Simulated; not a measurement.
**Geometry relaxation of FeCo3 (part 2 of 2)**

Continued. System: FeCo3 (Pm-3m, 4 atoms in the cell). Method: DFT LDA, scalar-relativistic, plane waves, PAW, spin-polarised; cutoff 420 eV, 12×12×12 k-mesh, Gaussian smearing of 0.1 eV, collinear spins. The structure derives from a Materials Project entry.

Geometry of the input (Å; fractional positions):
```
3.4290  0.0000  0.0000
0.0000  3.4290  0.0000
0.0000  0.0000  3.4290
Fe 0.0000  0.0000  0.0000
Co 0.5000  0.5000  0.0000
Co 0.5000  0.0000  0.5000
Co 0.0000  0.5000  0.5000
```

## The program's output, continued
```
SCF iter   1: F=—  HF=-19608.126108 eV  |F-HF|=—  |Δ(HF+E_count)|=         —  Δρ=4.58e-5 (↑4.58e-5 ↓4.51e-5)  dr2=1.48e-6  dr2_m=2.31e-8  M=6.489 μB ∫|m|=6.769 μB  β_m=0.65  ethr=3.35e-9  ⟨swp⟩=4.1  Hψ=52032  notcnv=0
SCF iter   2: F=—  HF=-19608.126108 eV  |F-HF|=—  |Δ(HF+E_count)|=   3.24e-7  Δρ=4.70e-5 (↑4.70e-5 ↓1.25e-5)  dr2=3.50e-7  dr2_m=2.99e-7  M=6.490 μB ∫|m|=6.770 μB  β_m=0.47  ethr=2.22e-9  ⟨swp⟩=2.1  Hψ=11320  notcnv=0
SCF iter   3: F=—  HF=-19608.126108 eV  |F-HF|=—  |Δ(HF+E_count)|=   1.59e-7  Δρ=2.29e-5 (↑2.29e-5 ↓8.83e-6)  dr2=1.60e-7  dr2_m=2.47e-8  M=6.489 μB ∫|m|=6.769 μB  β_m=0.44  ethr=5.23e-10  ⟨swp⟩=2.0  Hψ=12969  notcnv=0
SCF iter   4: F=—  HF=-19608.126108 eV  |F-HF|=—  |Δ(HF+E_count)|=   5.98e-8  Δρ=4.02e-6 (↑4.02e-6 ↓2.84e-6)  dr2=2.42e-9  dr2_m=2.88e-9  M=6.490 μB ∫|m|=6.769 μB  β_m=0.72  ethr=2.39e-10  ⟨swp⟩=1.0  Hψ=7560  notcnv=0
SCF iter   5: F=—  HF=-19608.126108 eV  |F-HF|=—  |Δ(HF+E_count)|=   1.04e-7  Δρ=4.92e-6 (↑2.76e-6 ↓4.92e-6)  dr2=3.76e-9  dr2_m=4.80e-9  M=6.490 μB ∫|m|=6.769 μB  β_m=0.72  ethr=3.62e-12  ⟨swp⟩=2.0  Hψ=12754  notcnv=0
SCF iter   6: F=—  HF=-19608.126108 eV  |F-HF|=—  |Δ(HF+E_count)|=   3.53e-8  Δρ=4.36e-6 (↑4.36e-6 ↓2.73e-6)  dr2=5.59e-9  dr2_m=3.11e-9  M=6.489 μB ∫|m|=6.769 μB  β_m=0.73  ethr=3.62e-12  ⟨swp⟩=2.0  Hψ=13279  notcnv=0
SCF iter   7: F=—  HF=-19608.126108 eV  |F-HF|=—  |Δ(HF+E_count)|=   3.12e-8  Δρ=2.77e-6 (↑2.77e-6 ↓1.49e-6)  dr2=4.05e-10  dr2_m=1.63e-9  M=6.489 μB ∫|m|=6.769 μB  β_m=0.82  ethr=3.62e-12  ⟨swp⟩=2.0  Hψ=13269  notcnv=0
SCF iter   8: F=—  HF=-19608.126108 eV  |F-HF|=—  |Δ(HF+E_count)|=  7.64e-10  Δρ=6.98e-7 (↑6.98e-7 ↓2.79e-7)  dr2=2.15e-10  dr2_m=2.10e-11  M=6.489 μB ∫|m|=6.769 μB  β_m=0.80  ethr=1.00e-12  ⟨swp⟩=1.5  Hψ=9264  notcnv=0
SCF iter   9: F=—  HF=-19608.126108 eV  |F-HF|=—  |Δ(HF+E_count)|=  4.77e-10  Δρ=1.62e-7 (↑1.62e-7 ↓1.16e-7)  dr2=1.85e-11  dr2_m=7.08e-13  M=6.489 μB ∫|m|=6.769 μB  β_m=0.83  ethr=1.00e-12  ⟨swp⟩=2.0  Hψ=9517  notcnv=0
SCF iter  10: F=-19608.126108 eV  HF=-19608.126108 eV  |F-HF|=0.00e0  |Δ(HF+E_count)|=  6.91e-11  Δρ=3.97e-8 (↑3.97e-8 ↓3.23e-8)  dr2=1.61e-12  dr2_m=2.07e-14  M=6.489 μB ∫|m|=6.769 μB  ethr=1.00e-12  ⟨swp⟩=4.0  Hψ=30583  notcnv=0
SCF 5 converged in 10 iterations: F = -19608.126108 eV  dr2 = 1.61e-12
relax step   5: F+E_penalty+E_count = -19608.12610829 eV  Δ(F+E_penalty+E_count) = -4.748e-4 eV  max|allowed force component| = 1.141e-28 eV/Å  Δτ_max = 0.0000 Å  P = +0.030 GPa  Ω = 40.559 Å³  stress off target by 3.04e-2 GPa  SCF on the basis re-selected at this cell (its energy is not comparable with the rows above)  (10 SCF iters)
```

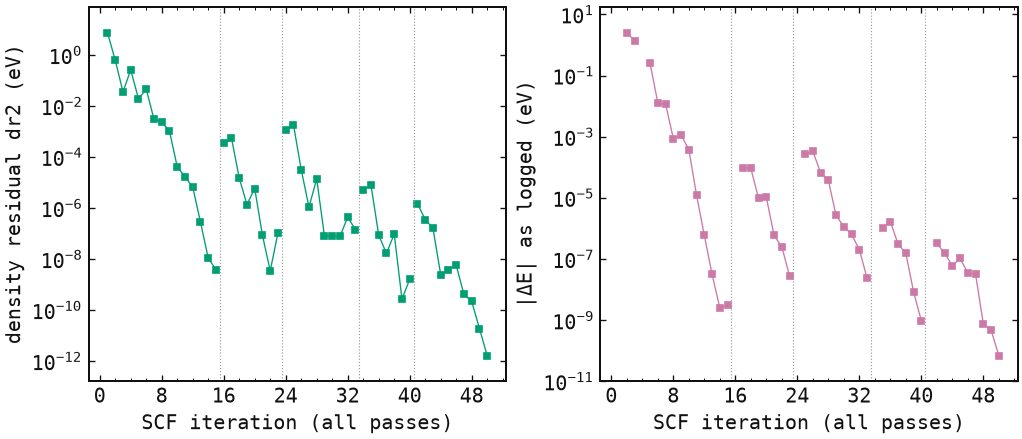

*Convergence of the self-consistent field: density residual dr2 and size of the energy change against the SCF iteration. The dotted lines part the SCF passes of the relaxation: geometry steps, rejected trials and re-solves on a re-selected basis.*

The 5 passes take 7 to 15 iterations each, 50 in all.

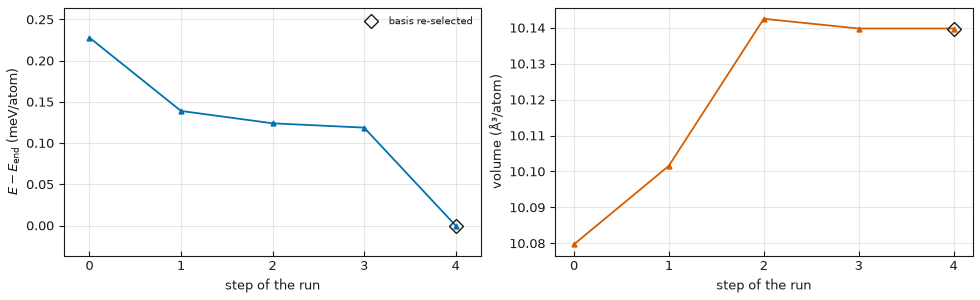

*Progress of the relaxation, step by step (the first geometry is step 0 here and step 1 in the log).*

Over 3 geometry steps the energy falls by 0.1 meV per atom. All forces vanish by symmetry, so only the cell relaxes. Pressure: 1.14 GPa at the start and 0.03 GPa at the end. No atom moves by more than 0.005 Å relative to the cell. A last SCF at the same geometry on a re-selected plane-wave basis shifts the energy by −0.1 meV per atom.

```
basis re-selected at this cell: Δ(F+E_penalty+E_count) = -4.748e-4 eV, ΔP = +0.027 GPa vs the last step (what re-selecting the basis moved, of the pressure what is left beyond the Pulay correction that the steps carried, after the strain that the cell walked since its last selection, with what the two solves' SCF thresholds leave and, on support functions, any second-order correction that the steps lacked; it is no measure of the basis error at this ecutwfc). This SCF's stress stands 3.04e-2 GPa from its target on what of the cell is left free (relax.cell.stress_tol is 5.00e-2 GPa) and its largest allowed force component is 1.14e-28 eV/Å (relax.f_tol is 5.00e-3 eV/Å): within both
SCF converged after 10 iterations
Magnetization: 6.4893 μB (36.7447 up, 30.2553 down)
Absolute magnetization: 6.7703 μB (∫|ρ↑−ρ↓|, with the PAW one-centre terms)
Spin contamination: 0.0670 ħ² per cell (⟨S²⟩ above its minimum at these occupations)
Per-site moments (μB) at R_I (Å): [(2.2105903475881643, 1.0021637132479553), (1.4615050176833189, 1.0021637132479553), (1.4615050176833178, 1.0021637132479553), (1.4615050176833182, 1.0021637132479553)]
Free energy (F): -19608.126108 eV
Harris-Foulkes:  -19608.126108 eV  (|F-HF|=0.00e0)
Internal energy: -19608.095346 eV  (E = F + TS)
E sigma→0 (E₀):  -19608.110727 eV
Entropy (-TS):   -0.030763 eV (-7.691 meV/atom)
Fermi energy:    20.035584 eV
--- Per-component energies (eV) ---
  E_band       = -839.003596
  E_kinetic    = 1723.056615
  E_local      = -10154.809627  (includes V_loc(G=0)·N_el)
  E_nonlocal   = 1599.581989
  E_hartree    = 4265.134369
  E_xc         = -593.747845
  E_vxc        = -770.397240  (∫ρ·V_xc dr)
  E_paw        = -5663.209699  (= ΣΔE_a)
  E_vpaw       = -1766.705157  (= ΣTr[D̂ρ^β])
  E_aug_tail   = 0.000954  (compensation charges beyond the density's cutoff)
  E_ewald      = -10785.758390
  E_core_change = 1.656287  (= ΣΔE_core)
  E_smearing   = -0.030763  (= −TS)
  E_closure    = 0.000000  (closes the sum)
  Σ components = -19608.126108   (vs F -19608.126108, Δ=0.00e0)
--- Forces (eV/Å), atoms counted from 1 ---
  atom   1  Fe    -0.00000000    -0.00000000    -0.00000000
  atom   2  Co     0.00000000     0.00000000     0.00000000
  atom   3  Co     0.00000000    -0.00000000     0.00000000
  atom   4  Co    -0.00000000    -0.00000000    -0.00000000
  max |Σ_I F_I| component: 2.17e-28 eV/Å
--- Stress (GPa, compression-positive) ---
        0.030428      -0.000000      -0.000000
       -0.000000       0.030428      -0.000000
       -0.000000      -0.000000       0.030428
  P = ⅓ Tr σ = 0.0304 GPa (0.304 kbar)
--- Band table (eV; the first three rows and the last of 168) ---
  k-point 0 ↑: bands = ["-75.0197", "-74.9429", "-74.9429", "-67.3067", "-38.8025", "-38.8025", "-38.8025", "-38.6051", "-38.6051", "-38.6051", "-38.5184", "-38.5184", "-38.5184", "-33.7372", "-33.7372", "-33.7372", "10.6588", "14.4484", "14.4484", "14.6064", "15.2081", "15.2081", "15.2081", "17.4960", "17.4960", "17.4960", "18.7849", "18.7849", "19.6326", "19.7760", "19.7760", "19.9851", "19.9851", "19.9851", "20.2446", "20.2446", "20.2446", "22.7500", "22.7500", "22.7500", "30.6223", "30.6223", "30.7812", "35.3619", "35.3619"]
  k-point 1 ↑: bands = ["-75.0186", "-74.9441", "-74.9429", "-67.3067", "-38.7996", "-38.7996", "-38.7978", "-38.6059", "-38.6059", "-38.6054", "-38.5234", "-38.5204", "-38.5204", "-33.7382", "-33.7375", "-33.7375", "10.7570", "14.4824", "14.5044", "14.6515", "15.2426", "15.2487", "15.2487", "17.4521", "17.5292", "17.5292", "18.7443", "18.8000", "19.5908", "19.7234", "19.7474", "19.7627", "19.7627", "19.9851", "20.1011", "20.1011", "20.2446", "22.2960", "23.1254", "23.1254", "30.6335", "30.7238", "31.2705", "35.0531", "35.0531"]
  k-point 2 ↑: bands = ["-75.0151", "-74.9474", "-74.9429", "-67.3067", "-38.7914", "-38.7914", "-38.7841", "-38.6085", "-38.6085", "-38.6060", "-38.5379", "-38.5256", "-38.5256", "-33.7407", "-33.7381", "-33.7381", "11.0478", "14.5566", "14.6655", "14.7940", "15.3453", "15.3714", "15.3714", "17.3245", "17.6280", "17.6280", "18.6277", "18.8446", "19.1641", "19.1641", "19.4536", "19.5710", "19.6806", "19.8890", "19.8890", "19.9854", "20.2447", "21.2403", "23.9747", "23.9747", "30.6695", "30.7515", "32.7158", "34.0247", "34.0247"]
  k-point 83 ↓: bands = ["-73.2382", "-73.2382", "-73.2382", "-64.7961", "-37.2136", "-37.1192", "-37.1192", "-37.1192", "-36.8505", "-36.8505", "-36.8505", "-36.8233", "-36.8233", "-31.3130", "-31.3130", "-31.3130", "15.4931", "15.4931", "15.4931", "15.5963", "18.7473", "18.7473", "18.7473", "18.8933", "18.8933", "18.8933", "19.0545", "19.0545", "19.8970", "20.0531", "20.0531", "20.0531", "21.3269", "21.3269", "21.3269", "21.7516", "21.7516", "21.7516", "21.8120", "21.8120", "28.1720", "28.1720", "28.1720", "28.4619", "41.9289"]
--- Relaxed structure (4 steps of the walk, 4 accepted, 1 SCFs on fresh bases) ---
  F+E_penalty+E_count = -19608.12610829 eV   max|allowed force component| = 1.141e-28 eV/Å   (the final SCF, on the basis selected at the relaxed cell)
  cell:  # Å, volume = 40.5592 Å³
    - [3.43581458180228, -3.8518598887744713e-34, -4.012354050806741e-35]
    - [-3.8518598887744713e-34, 3.43581458180228, 4.012354050806741e-36]
    - [-3.209883240645393e-35, 4.012354050806741e-36, 3.43581458180228]
  atoms:
    - { symbol: Fe, position: [-3.802883281774108e-36, 1.6683322089790366e-36, 2.742463904075132e-37] }
    - { symbol: Co, position: [0.5000000000000001, 0.5000000000000001, -1.8283092688939282e-38] }
    - { symbol: Co, position: [0.5000000000000001, -6.719036567493119e-37, 0.5000000000000001] }
    - { symbol: Co, position: [8.775884498805269e-37, 0.5000000000000001, 0.5000000000000001] }
--- Löwdin populations: 4 sites ---
  site symbol       q [e]    m [muB]
     0     Fe     15.8313     2.2626
     1     Co     16.7745     1.4644
     2     Co     16.7745     1.4644
     3     Co     16.7745     1.4644
  spilling = 0.012614 (of n_electrons = 67.000000)
```

## Trajectory as extended XYZ (Å, eV, eV/Å), 5 frames, from step=1 to step=5
```
4
Lattice="3.4290 0.0000 0.0000 0.0000 3.4290 0.0000 0.0000 0.0000 3.4290" Properties=species:S:1:pos:R:3:forces:R:3 step=1 energy=-19608.12520 pressure_GPa=1.14
Fe    0.0000    0.0000    0.0000    0.0000   0.0000   0.0000
Co    1.7145    1.7145    0.0000    0.0000   0.0000   0.0000
Co    1.7145    0.0000    1.7145    0.0000   0.0000   0.0000
Co    0.0000    1.7145    1.7145    0.0000   0.0000   0.0000
4
Lattice="3.4315 0.0000 0.0000 0.0000 3.4315 0.0000 0.0000 0.0000 3.4315" Properties=species:S:1:pos:R:3:forces:R:3 step=2 energy=-19608.12555 pressure_GPa=0.74
Fe    0.0000    0.0000    0.0000    0.0000   0.0000   0.0000
Co    1.7157    1.7157    0.0000    0.0000   0.0000   0.0000
Co    1.7157    0.0000    1.7157    0.0000   0.0000   0.0000
Co    0.0000    1.7157    1.7157    0.0000   0.0000   0.0000
4
Lattice="3.4361 0.0000 0.0000 0.0000 3.4361 0.0000 0.0000 0.0000 3.4361" Properties=species:S:1:pos:R:3:forces:R:3 step=3 energy=-19608.12561 pressure_GPa=-0.05
Fe    0.0000    0.0000    0.0000    0.0000   0.0000   0.0000
Co    1.7181    1.7181    0.0000    0.0000   0.0000   0.0000
Co    1.7181    0.0000    1.7181    0.0000   0.0000   0.0000
Co    0.0000    1.7181    1.7181    0.0000   0.0000   0.0000
4
Lattice="3.4358 0.0000 0.0000 0.0000 3.4358 0.0000 0.0000 0.0000 3.4358" Properties=species:S:1:pos:R:3:forces:R:3 step=4 energy=-19608.12563 pressure_GPa=0.00
Fe    0.0000    0.0000    0.0000    0.0000   0.0000   0.0000
Co    1.7179    1.7179    0.0000    0.0000   0.0000   0.0000
Co    1.7179    0.0000    1.7179    0.0000   0.0000   0.0000
Co    0.0000    1.7179    1.7179    0.0000   0.0000   0.0000
4
Lattice="3.4358 0.0000 0.0000 0.0000 3.4358 0.0000 0.0000 0.0000 3.4358" Properties=species:S:1:pos:R:3:forces:R:3 step=5 energy=-19608.12611 pressure_GPa=0.03
Fe    0.0000    0.0000    0.0000    0.0000   0.0000   0.0000
Co    1.7179    1.7179    0.0000    0.0000   0.0000   0.0000
Co    1.7179    0.0000    1.7179    0.0000   0.0000   0.0000
Co    0.0000    1.7179    1.7179    0.0000   0.0000   0.0000
```

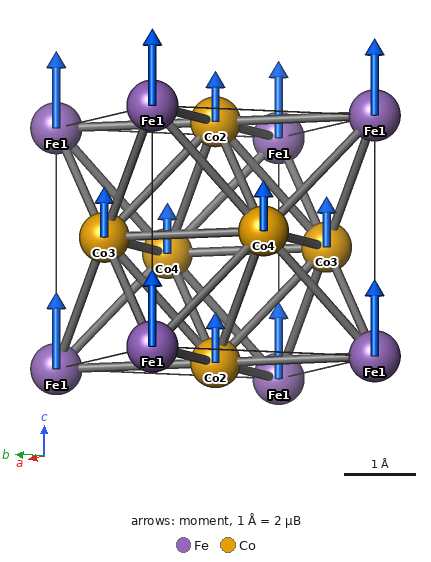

*Magnetic moments of the sites as blue arrows (ball-and-stick view of the cell of the calculation, seen at an oblique angle; atoms are numbered from 1 in the order of the input); small moments hardly show. The run is collinear, so the axis drawn is arbitrary.*

Site moments: Fe1 (2.21 μB); all 3 Co atoms (1.46 μB). They are counted near the atoms and needn't add up to the moment of the cell.

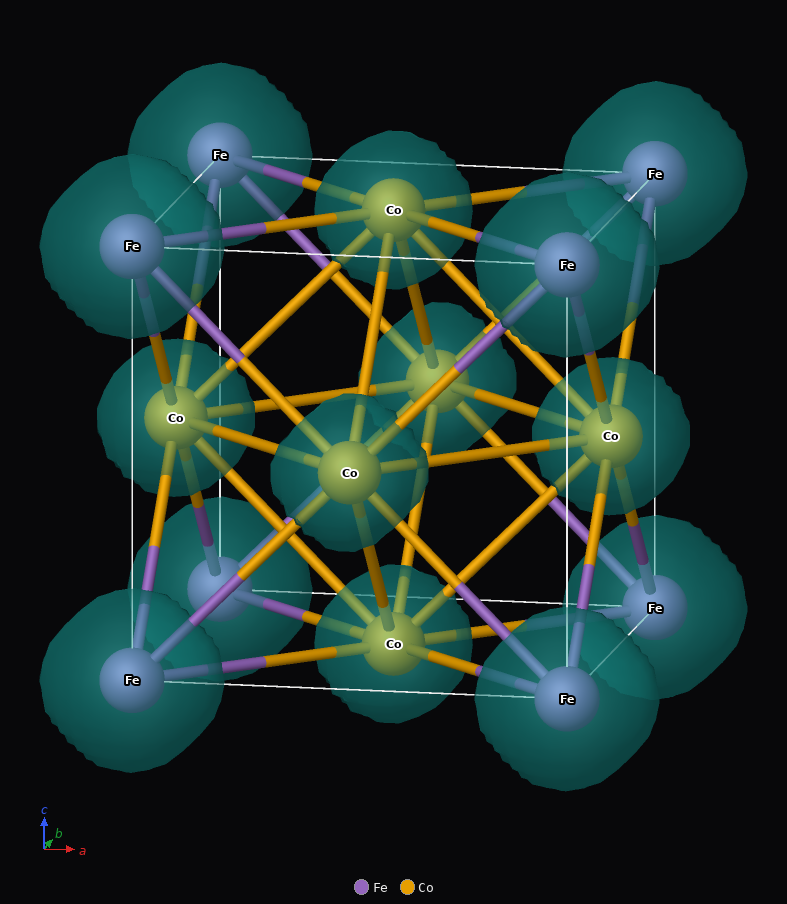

*Isosurface of the spin density at +0.4 e/Å³ (teal), seen slightly off an axis. Sticks mark near contacts. The outline is the cell set on symmetry axes.*

The cell of the calculation (4 atoms) carries 6.5 μB net. Core electrons are frozen (PAW), so the fields are smoothed inside the atomic spheres.

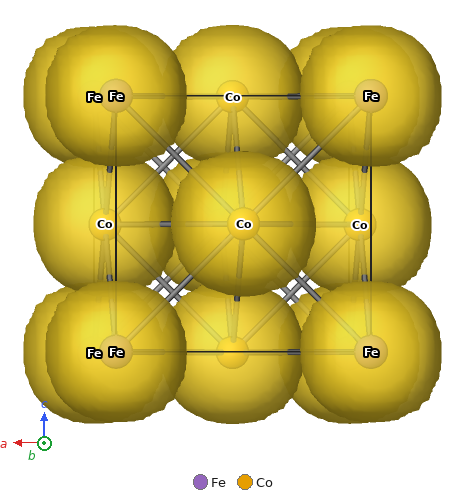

*Isosurface of the valence pseudo-density at 0.5 e/Å³ (yellow), seen at an oblique angle. Sticks mark near contacts. The outline is the cell set on symmetry axes.*

At this value the density breaks into separate islands; it holds about 85 % of the electrons treated as valence (semicore included). It is pinched off along the Fe–Co (2.43 Å) and Co–Co (2.43 Å) contacts. On the grid the lowest density along these lines, outside the cores, is 0.38 e/Å³ (Fe–Co, 2.43 Å) and 0.38 e/Å³ (Co–Co, 2.43 Å).

Run time: the LDA cell relaxation behind this (4 atoms in its input) took 63 s of wall time on 2 threads of virtual AMD Turin (Zen 5), with a peak memory of 0.59 GiB. Launch command: `dft run input.yaml --threads 2 --pin off --max-ram 6144MiB --backend cpu --events-out ev --progress --plain --runs-dir out`. The host was shared, and the program was a development build.
